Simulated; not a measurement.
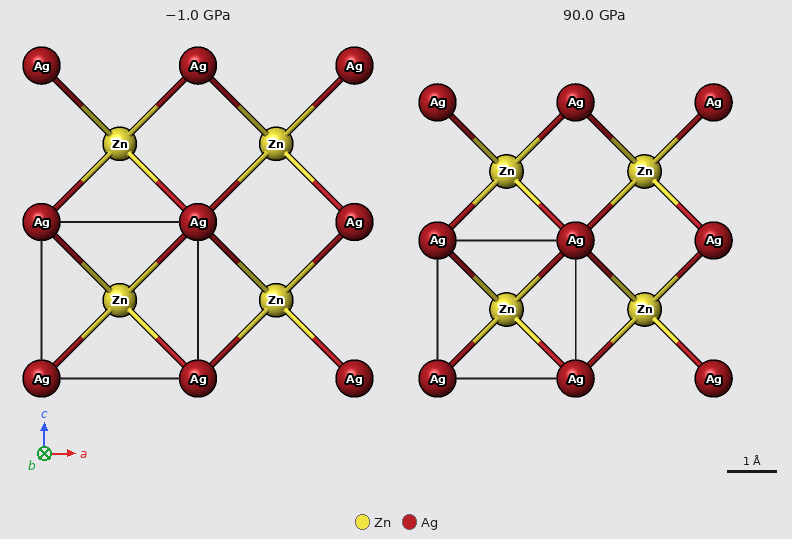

A crystal of ZnAg (set up in Pm-3m), relaxed (cell and atoms) at several target pressures. The picture shows the first and the last member. Style: ball-and-stick. Shown: the cell of the calculation, repeated 2 × 1 × 2 with one cell outlined, along the b axis.

Computed with an electronic-structure code: DFT PBE, scalar-relativistic, plane waves, PAW. Settings: plane-wave cutoff 420 eV; k-point mesh 14 × 14 × 14; occupations gaussian; smearing width 0.1 eV; no spin polarisation; cell and atoms relaxed; force threshold 0.008 eV/Å.

```json
{"pressure (GPa)": "−1.0", "volume (Å³/atom)": "16.297", "a (Å)": "3.194"}
{"pressure (GPa)": "0.0", "volume (Å³/atom)": "16.111", "a (Å)": "3.182"}
{"pressure (GPa)": "1.0", "volume (Å³/atom)": "15.954", "a (Å)": "3.172"}
{"pressure (GPa)": "4.0", "volume (Å³/atom)": "?", "a (Å)": "?"}
{"pressure (GPa)": "12.0", "volume (Å³/atom)": "14.598", "a (Å)": "3.079"}
{"pressure (GPa)": "25.0", "volume (Å³/atom)": "13.598", "a (Å)": "3.007"}
{"pressure (GPa)": "50.0", "volume (Å³/atom)": "12.374", "a (Å)": "2.914"}
{"pressure (GPa)": "90.0", "volume (Å³/atom)": "11.188", "a (Å)": "2.818"}
```

Question: Estimate the missing row from the others, and compare with the calculation.

Answer: Murnaghan's form V = V₀(1 + B′P/B₀)^(−1/B′), with V₀ = 16.111 Å³ from the row at zero pressure, fits the other rows with B₀ = 97.9 GPa and B′ = 4.50 (largest miss 0.017 Å³). At 4.0 GPa it gives 16.111 × (1 + 4.50 × 4.0/97.9)^(−1/4.50) = 15.518 Å³ per atom. The calculation gives 15.504 Å³/atom (a = 3.142 Å). The estimate is 0.014 Å³/atom too high. From the first member to the last: Ag–Ag 3.194 → 2.818 Å, Ag–Zn 2.766 → 2.440 Å.

The whole series:

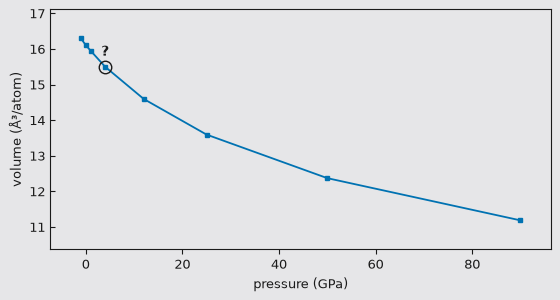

Run times: 8 of the runs behind this (inputs of 2 atoms) took 10 to 35 s of wall time each (median 17 s), on one thread (processor not recorded). For example: PBE cell relaxation, 35 s. The program was a development build.
